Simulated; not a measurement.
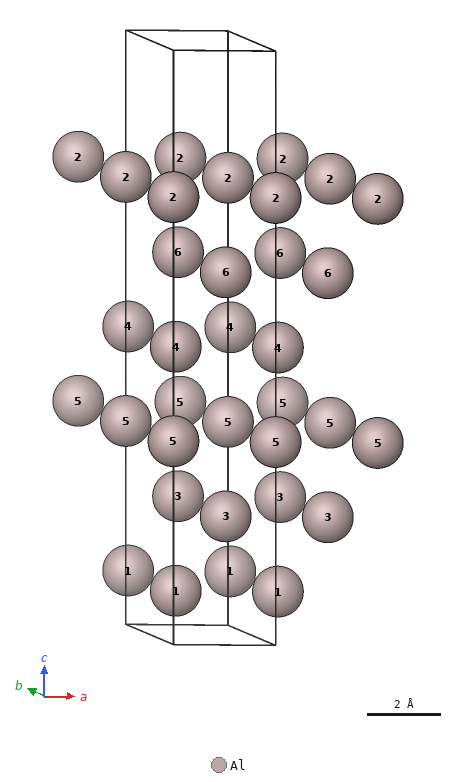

Fig. 1: The structure as given in the input (spheres-only view of the cell of the calculation, set on other vectors, repeated 2 × 2 × 1, seen slightly off an axis; atoms are numbered from 1 in the order of the input). An atom can appear more than once, as a periodic image.

## Single-point calculation of Al

System: Al (6 atoms in the cell).
Method: DFT, PBE, dispersion d3bj, plane waves, PAW, no spin polarisation.

The structure derives from an entry of the Crystallography Open Database. Some settings of this run were made unusual or wrong on purpose. Figures and captions count atoms from 1; the log counts them from 0 in places.

## Input file
```yaml
crystal:
  lattice:
    - [1.9913628294, -1.9913628294, 0.0]
    - [1.9913628294, 0.0, -1.9913628294]
    - [9.6975021251, 9.6975021251, 9.6975021251]
  atoms:
    - { symbol: Al, position: [0.6666666667, 0.6666666667, 0.0684356491] }
    - { symbol: Al, position: [0.0, 0.0, 0.7529290384] }
    - { symbol: Al, position: [0.3333333333, 0.3333333333, 0.2053343269] }
    - { symbol: Al, position: [0.6666666667, 0.6666666667, 0.4791316827] }
    - { symbol: Al, position: [0.0, 0.0, 0.3422330048] }
    - { symbol: Al, position: [0.3333333333, 0.3333333333, 0.6160303606] }
basis:
  ecutwfc: 420
kpoints:
  mp_grid: { grid: [24, 23, 6] }
hamiltonian:
  xc: pbe
  dispersion: d3bj
scf:
  occupations: { method: gaussian, width: 0.15 }
  max_iter: 50
output:
  forces: true
  eigenvalues: true
  stress: true
```

Run on 2 threads of Intel Xeon (Granite Rapids), 32 GiB of memory available, shared host.

Launch command:
```bash
dft run input.yaml --threads 2 --pin off --max-ram 5120MiB --backend cpu --events-out ev --progress --plain --runs-dir out
```

## Log
```
Warning: crystal.symmetry: narrowed to the stabiliser of the k-point mesh — unitary ops 12 → 2; excluded 10 operations that carry a point of the 24×23×6 mesh (shift [0, 0, 0]) off the mesh (the run samples exactly the mesh kpoints.mp_grid names, as under crystal.symmetry.detect: false, and its converged state has the mesh's symmetry, not the crystal's; ε∞, the Born charges and the force constants of a linear response (`dielectric:` by the response, `phonons.method: dfpt`) are averaged over those of the crystal's operations that the state keeps within a tolerance, where `mesh_tensors`, `unaveraged_element` or `gamma_mean_max_change_ev_ang2` stands beside them; a row that `dielectric.field_direction` solves alone is averaged likewise, with nothing beside; a Γ-centred mesh of equal divisions is mapped onto itself by every operation and keeps the whole group, as does a half-shifted one under kpoints.further_shifts: images)
Engine: dft, x86_64-unknown-linux-gnu
Pseudopotentials: kind: paw
Pseudopotential: Al, paw, valence charge 3, recommended cutoff 420 eV (normal), Al.paw
Functional definition: PBE
  parameter kappa = 0.804
  parameter beta = 0.06672455060314922
  exchange = pbe_x(kappa = kappa, mu = beta*pi^2/3)
  correlation = pbe_c(beta = beta)
Crystal: 6 atoms, lattice volume = 115.367 Å³
Basis set: ecut = 420 eV, 2289 PW (Γ), exchange–correlation on 40×40×240 points (8 copies of the dense FFT grid, shifted against one another)
Bands: 15, of which v1, the nominal top of the filled ones, is band 9 counted from 1 (8 counted from 0)
Symmetry: 2 space group operations
k-points: 1658 of 3312
Non-local potential: Al, projectors of the file, l = 0: 2, l = 1: 2, l = 2: 1
PAW form: soft (Blöchl's): semilocal exchange-correlation on the pseudo side does not see the compensation charge
PAW one-centre angular grid: Al, 110 points (default); XC on 64 Gauss nodes
Initial density: superposition of atomic densities (neutral atoms: chi_scale 0, normalization atom), corrected by the library's trained network
Initial wavefunctions: pseudopotential atomic-orbital guess
Functional: x = pbe(κ = 0.804, μ = 0.2195149727645171), c = pbe(β = 0.06672455060314922)
SCF iter   1: F=—  HF=-3226.134517 eV  |F-HF|=—  |Δ(HF+E_count)|=         —  Δρ=1.95e-3  dr2=1.26e-1  ethr=1.77e-3  ⟨swp⟩=6.6  Hψ=168239  notcnv=0
preconditioner: auto → LDOS  [metal: Δε(μ)=0.001 eV  Ē_g=7.123 eV  σ=0.150 eV  W_gap=0.00  n_scr=10 (ndim 8)  ℏωp=14.7 eV  f_vac=0.047  D(μ)=2.60/eV (n_scr^D=10)  β→1.0]
SCF iter   2: F=—  HF=-3226.128564 eV  |F-HF|=—  |Δ(HF+E_count)|=   5.95e-3  Δρ=6.13e-4  dr2=7.87e-4  ethr=7.00e-4  ⟨swp⟩=1.0  Hψ=38134  notcnv=0  defer=2
SCF iter   3: F=—  HF=-3226.128595 eV  |F-HF|=—  |Δ(HF+E_count)|=   3.11e-5  Δρ=1.67e-4  dr2=1.93e-4  ethr=4.37e-6  ⟨swp⟩=2.2  Hψ=37138  notcnv=0  defer=2
SCF iter   4: F=—  HF=-3226.128572 eV  |F-HF|=—  |Δ(HF+E_count)|=   2.31e-5  Δρ=3.15e-5  dr2=1.38e-5  ethr=1.07e-6  ⟨swp⟩=2.1  Hψ=33601  notcnv=0  defer=2
SCF iter   5: F=—  HF=-3226.128569 eV  |F-HF|=—  |Δ(HF+E_count)|=   3.20e-6  Δρ=8.09e-6  dr2=1.08e-7  ethr=7.67e-8  ⟨swp⟩=1.5  Hψ=28285  notcnv=0  defer=2
SCF iter   6: F=-3226.128569 eV  HF=-3226.128569 eV  |F-HF|=4.27e-10  |Δ(HF+E_count)|=   6.30e-8  Δρ=2.23e-6  dr2=1.07e-8  ethr=5.56e-10  ⟨swp⟩=9.5  Hψ=131952  notcnv=0
SCF 1 converged in 6 iterations: F = -3226.128569 eV  dr2 = 1.07e-8
  greatest PAW one-centre occupation: 0.461 electrons in one spin orbital (limit 2), on the Al atom at site 1 (counted from 0), in its partial waves of l = 0
SCF converged after 6 iterations
Free energy (F): -3226.128569 eV
Harris-Foulkes:  -3226.128569 eV  (|F-HF|=4.27e-10)
Internal energy: -3226.099270 eV  (E = F + TS)
E sigma→0 (E₀):  -3226.113919 eV
Entropy (-TS):   -0.029299 eV (-4.883 meV/atom)
Fermi energy:    6.233963 eV
--- Per-component energies (eV) ---
  E_band       = 33.895801
  E_kinetic    = 136.716521
  E_local      = -328.207202  (includes V_loc(G=0)·N_el)
  E_nonlocal   = 62.839954
  E_hartree    = 178.890112
  E_xc         = -237.894282
  E_vxc        = -172.990558  (∫ρ·V_xc dr)
  E_paw        = -2804.330504  (= ΣΔE_a)
  E_vpaw       = -22.242350  (= ΣTr[D̂ρ^β])
  E_aug_tail   = -0.000013  (compensation charges beyond the density's cutoff)
  E_ewald      = -232.289202
  E_disp       = -1.824654  (pairwise vdW)
  E_smearing   = -0.029299  (= −TS)
  E_closure    = 0.000000  (closes the sum)
  Σ components = -3226.128569   (vs F -3226.128569, Δ=0.00e0)
--- Forces (eV/Å), atoms counted from 1 ---
  atom   1  Al    -0.10787925    -0.10652906    -0.10835436
  atom   2  Al     0.10787925     0.10652906     0.10835436
  atom   3  Al     0.06676451     0.06639753     0.06836297
  atom   4  Al     0.02266568     0.02156254     0.02167593
  atom   5  Al    -0.02266568    -0.02156254    -0.02167593
  atom   6  Al    -0.06676451    -0.06639753    -0.06836297
  max |Σ_I F_I| component: 0.00e0 eV/Å
--- Stress (GPa, compression-positive) ---
       -0.705778       0.656198       0.557798
        0.656198      -0.874289       0.688708
        0.557798       0.688708      -0.757254
  P = ⅓ Tr σ = -0.7791 GPa (-7.791 kbar)
--- Band table (eV; the first three rows and the last of 1658) ---
  k-point 0: bands = ["-5.0018", "-4.4926", "-3.6614", "-2.5012", "-1.0891", "0.7154", "2.2962", "4.7052", "6.3691", "9.5466", "10.1709", "14.7827", "14.8264", "17.4471", "17.4473"]
  k-point 1: bands = ["-5.0016", "-4.4933", "-3.6595", "-2.5054", "-1.0800", "0.6930", "2.3369", "4.6139", "6.5198", "9.1023", "10.6692", "13.9282", "15.6927", "17.4471", "17.4473"]
  k-point 2: bands = ["-5.0013", "-4.4946", "-3.6559", "-2.5139", "-1.0616", "0.6496", "2.4205", "4.4497", "6.8498", "8.5442", "11.4204", "13.0719", "16.5818", "17.4472", "17.4474"]
  k-point 1657: bands = ["0.8173", "1.2810", "1.3461", "1.8129", "2.0992", "2.5938", "3.1030", "3.8226", "4.7679", "5.3002", "6.4952", "6.9670", "7.9221", "8.4347", "10.1702"]
```

## What the run reported

```csv
quantity,value
outcome,converged
space group (tolerance 0.01 Å),P-3m1 (164)
electrons treated,18
free energy,−3226.1286 eV
Fermi energy,6.234 eV
gap on the k-point mesh,none (metallic)
pressure,−0.78 GPa
largest force (length of the vector),0.186 eV/Å
wall time,40 s (CPU time 79 s)
peak memory,2.3 GiB
```

## Remarks

A setting was made wrong on purpose: a mesh that breaks the symmetry (`kpoints.mp_grid.grid`). It hardly changed the energy here: the run converged to that of the sound run within 1 meV per atom. Warnings of the run: the k-point mesh lowers the symmetry that the run can use.
